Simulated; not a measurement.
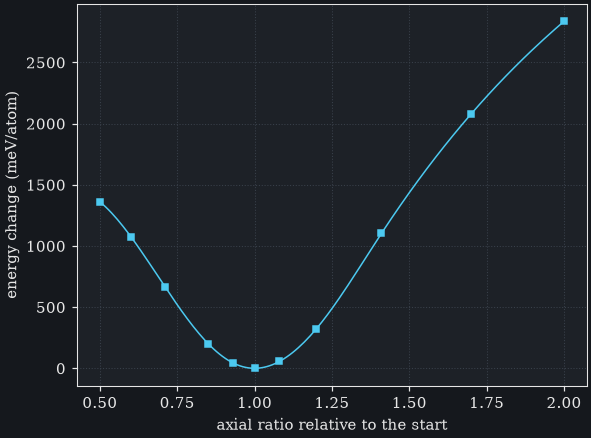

The plot gives the computed energy change against relative axial ratio.

Calculation: deformation of a crystal at fixed volume, lengths along the axis scaled against those across it, fractional coordinates fixed, by plane-wave density functional theory with PAW datasets, free energies less that of the undisturbed cell, pressure positive in compression; scalar-relativistic. Level: PBE, no spin polarisation.

### For which of these solids was it computed?
A. Ca, Fm-3m (No. 225), 43.6 Å³/atom, path tetragonal
B. ZrC, Fm-3m (No. 225), 13.0 Å³/atom, path tetragonal
C. Cr, Im-3m (No. 229), 12.0 Å³/atom, path tetragonal
D. HfC, Fm-3m (No. 225), 12.6 Å³/atom, path trigonal

D, HfC: energy change from 0 meV/atom to 2837 meV/atom. The others give: ZrC, energy change from 0 meV/atom to 2581 meV/atom; Cr, energy change from 0 meV/atom to 684 meV/atom; Ca, energy change from 0 meV/atom to 237 meV/atom.

For Ca, limits of the calculation: reference crystal is not relaxed.

For Cr, limits of the calculation: no spin polarisation, a magnetic state may lie lower; reference crystal is not relaxed.

For HfC, limits of the calculation: reference crystal is not relaxed.

For ZrC, limits of the calculation: reference crystal is not relaxed.

Run times: 49 of the runs behind this (PBE single point) took 3 to 31 s of wall time each (median 9 s), on one thread of Arm Neoverse V1 or Arm Neoverse V2. Launch command: `dft run input.yaml --threads 1 --pin off --max-ram 2560MiB --backend cpu --events-out ev --progress --plain --runs-dir out`. The hosts were shared with other jobs. The program was a development build.
